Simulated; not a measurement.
Cell and atoms:

```
Ba Bi Cl O
1.0
     4.07954    0.00000    0.00000
     0.00000    4.07954    0.00000
     0.00000    0.00000   13.77868
Ba Bi Cl O
2 2 2 4
Cartesian
  2.0398 2.0398 4.9801
  0.0000 0.0000 11.8694
  0.0000 0.0000 2.3891
  2.0398 2.0398 9.2784
  0.0000 0.0000 6.6157
  2.0398 2.0398 13.5050
  0.0000 2.0398 3.3416
  2.0398 0.0000 3.3416
  2.0398 0.0000 10.2309
  0.0000 2.0398 10.2309
```

Before looking at a picture, describe the arrangement of atoms.

Answer. Formula: BaBiClO₂. The lattice is body-centred tetragonal and the space group I4mm (No. 107). In the cell are 2 Ba, 2 Bi, 2 Cl, 4 O, which makes 2 formula units. Around each Ba lie four Cl and four O (3.32 Å to Cl, 2.62 Å to O). Bi is surrounded by four O at 2.25 Å. Each Cl has four Ba at 3.32 Å. O is linked to two Ba and two Bi in a distorted tetrahedral arrangement (2.62 Å to Ba, 2.25 Å to Bi). The contacts within bonding distance build BaBiClO2 layers parallel to (001).

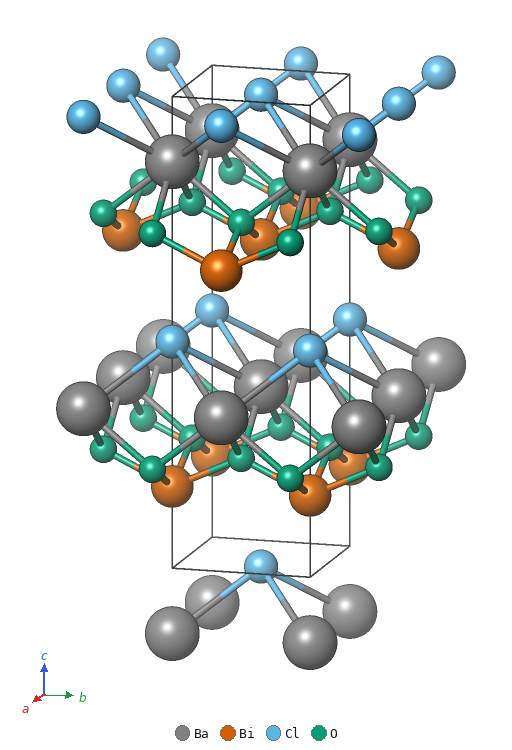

An orthographic ball-and-stick view of the structure, slightly off an axis. The wireframe shows the conventional unit cell. Atoms of adjacent cells appear where they bond to atoms in the box.

The structure was taken from a structure listed in the Materials Project. Earlier steps of the study may have refined or changed the cell and positions. The program was used for an electronic-structure calculation on it.

The PBE single point behind this (5 atoms in its input) took 55 s of wall time on one thread of Arm Neoverse V1, with a peak memory of 0.52 GiB. The command was `dft run input.yaml --threads 1 --pin off --max-ram 2560MiB --backend cpu --events-out ev --progress --plain --runs-dir out`. The host was shared with other jobs. The program was a development build.
